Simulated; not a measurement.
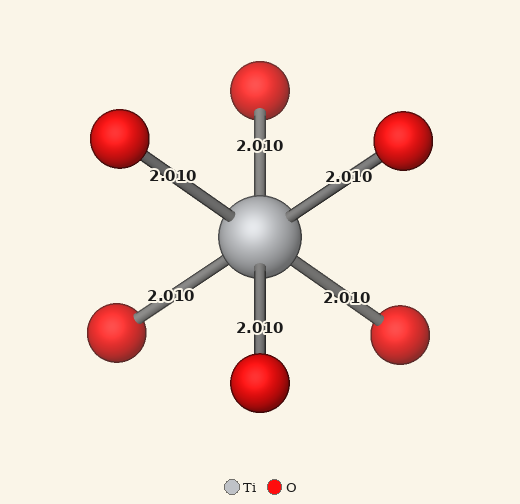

The surroundings of site Ti1 (at 0.000, 0.000, 0.000) in BaTiO3 (Pm-3m, No. 221), with bond lengths in Å.

Source of the atomic positions: the end point of a relaxation with DFT PBE, scalar-relativistic, plane waves, PAW; the starting structure was generated, so it need not be a known form of this composition.

```
CELL_PARAMETERS angstrom
4.01938 0.00000 0.00000
0.00000 4.01938 0.00000
0.00000 0.00000 4.01938
ATOMIC_POSITIONS crystal
Ba 0.50000 0.50000 0.50000
Ti 0.00000 0.00000 0.00000
O 0.50000 0.00000 0.00000
O 0.00000 0.50000 0.00000
O 0.00000 0.00000 0.50000
```

Bond valence s = exp((R0 − d)/b), R0 fitted to published crystal structures with b = 0.37 Å; R0 in Å: Ti4+–O 1.801.

Calculate the bond-valence sum of Ti1 from the bonds drawn.

6 × 0.568 = 3.41 v.u., against a formal valence of 4: underbonded (bonds long for this ion) by 0.59.

Further R0 (Å): Ba2+–O 2.279.

And over the whole structure?

```json
{"site": "Ba1", "x, y, z": "0.500, 0.500, 0.500", "formal valence": "+2", "bond-valence sum": "2.64", "difference": "0.64"}
{"site": "Ti1", "x, y, z": "0.000, 0.000, 0.000", "formal valence": "+4", "bond-valence sum": "3.43", "difference": "-0.57"}
{"site": "O1", "x, y, z": "0.500, 0.000, 0.000", "formal valence": "−2", "bond-valence sum": "2.02", "difference": "0.02"}
```

These sums include all anions within 5 Å. The global instability index (root mean square of the differences over all atoms) is 0.38 v.u.: above 0.2, which by the usual rule of thumb marks a strained structure, or a parameter that doesn't suit the bond. Cells relaxed with PBE tend to have slightly long bonds, which would lower such sums; a cell held at other lengths needn't follow.

The PBE cell relaxation behind this (5 atoms in its input) took 9.5 s (wall time) on one thread of Intel Xeon Platinum 8488C (Sapphire Rapids), with a peak memory of 0.44 GiB. Launch command: `dft run input.yaml --threads 1 --pin off --max-ram 2560MiB --backend cpu --events-out ev --progress --plain --runs-dir out`. The host was shared, so the time is rough. The program was a development build.
